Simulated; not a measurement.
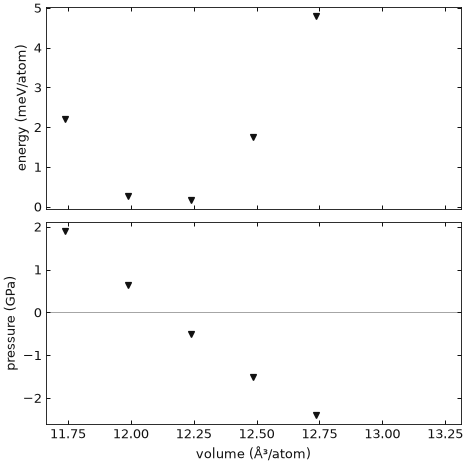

The plot gives the computed energy and pressure against volume for NaF, space group Fm-3m (No. 225).

Cell as given: a = 3.281 Å, b = 3.281 Å, c = 3.281 Å, α = 60.00°, β = 60.00°, γ = 60.00°; 2 atoms.

Method: plane-wave DFT, no spin polarisation; energies at scaled volumes of the given cell, shape and fractions fixed, counted from the fit's minimum, third-order Birch-Murnaghan fit. Level: r2SCAN.

```tsv
setting	value
k mesh	10×10×10
occupations	Fermi–Dirac
smearing width	0.05 eV
potentials	built-in PAW
wave cutoff	500 eV
density cutoff	2000 eV
```

The points at volume 12.99 Å³/atom and 13.24 Å³/atom are left out of the plot. What values does the calculation give there?

| volume (Å³/atom) | energy (meV/atom) | pressure (GPa) |
| --- | --- | --- |
| 12.99 | 9.16 | −3.19 |
| 13.24 | 14.70 | −3.90 |

A run of the r2SCAN equation of state behind this (2 atoms in its input) took 10 s of wall time on one thread of Intel Xeon at 2.3 GHz. The host was shared, so the time is rough. The program was a development build.
